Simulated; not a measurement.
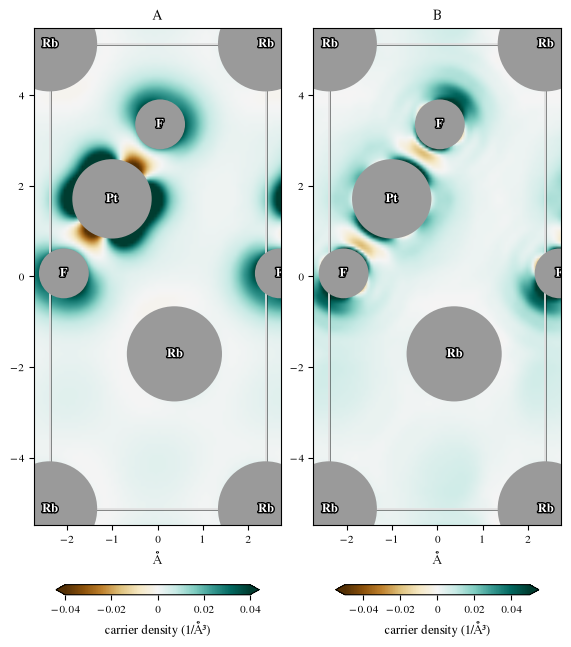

Rb2PtF6, doped once with holes and once with electrons (1 e in the calculation's cell of 9 atoms, uniform background, atoms fixed). Each panel shows the carrier's density (positive where it sits) on the (110) plane of the conventional cell; grey discs cover the cores. Cores are masked to 1.0 Å (Rb), 0.9 Å (Pt) and 0.6 Å (F). This is very heavy doping.

Space group P-3m1; the calculation finds a residual pressure of about 3 GPa at this fixed cell. The cell comes from a database of computed structures, not from a measurement.

Level of theory: DFT PBE, scalar-relativistic, plane waves, PAW.

Question: Tell the hole from the electron.

Answer: A is the hole: outside the cores it is densest at the edge of the masked core of Pt; it divides as F about 70 %, Pt about 20 % and Rb about 10 %. B is the electron: outside the cores it is densest at the edge of the masked core of F; it divides as F about 65 %, Pt about 20 % and Rb about 15 %. Shares are sums over atomic cells sized by the Bader volumes, which fill 35 % (Rb), 10 % (Pt) and 60 % (F) of the cell, so only an excess over these marks a preference; they are shares of the net change, screening included, and the band-edge orbitals themselves can be more concentrated.

Time and hardware: 3 timed runs behind this (inputs of 9 atoms) took 35 to 39 s of wall time each, on 2 threads of Arm Neoverse V1. Launch command: `dft run input.yaml --threads 2 --pin off --max-ram 4096MiB --backend cpu --events-out ev --progress --plain --runs-dir out`. The hosts were shared, so the times are rough. The program was a development build.
